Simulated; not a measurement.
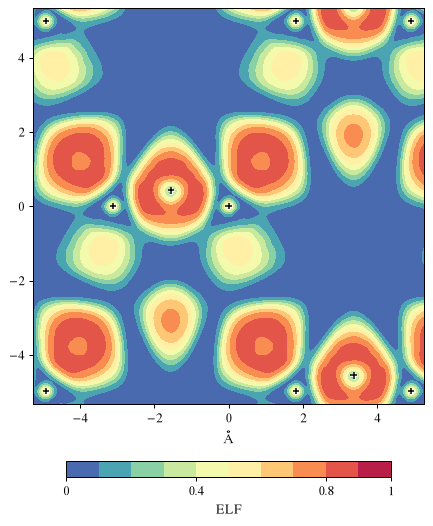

The electron localisation function on a plane through atoms (crosses mark nuclei in the plane).

The calculation used an electronic-structure code, DFT r2SCAN, scalar-relativistic, plane waves, PAW.

Candidates:
A. SiO2, a = 9.84 Å, b = 8.55 Å, c = 5.10 Å, α = 90.00°, β = 90.00°, γ = 90.00°. Space group Ima2; a structure from a database of computed crystals, not necessarily the ambient phase.
B. AlGa3N4, a = 4.47 Å, b = 4.47 Å, c = 4.47 Å, α = 90.00°, β = 90.00°, γ = 90.00°. Space group P-43m; a structure from a database of computed crystals, not necessarily the ambient phase.

**Which candidate gave the map?**

Candidate A: SiO2 on the (011) plane of the conventional cell, which holds Si and O. Si–O (1.62 Å): the ELF peaks at about 0.85 between the atoms, as expected for a short, strongly polar bond.

Wall-clock times: r2SCAN single point (8 atoms), 9 s; r2SCAN cell relaxation (12 atoms), 5.6 min. They ran on 2 threads of Arm Neoverse V2. The times give a sense of scale, and aren't a controlled comparison. The hosts were shared, so the times are rough. The program was a development build.
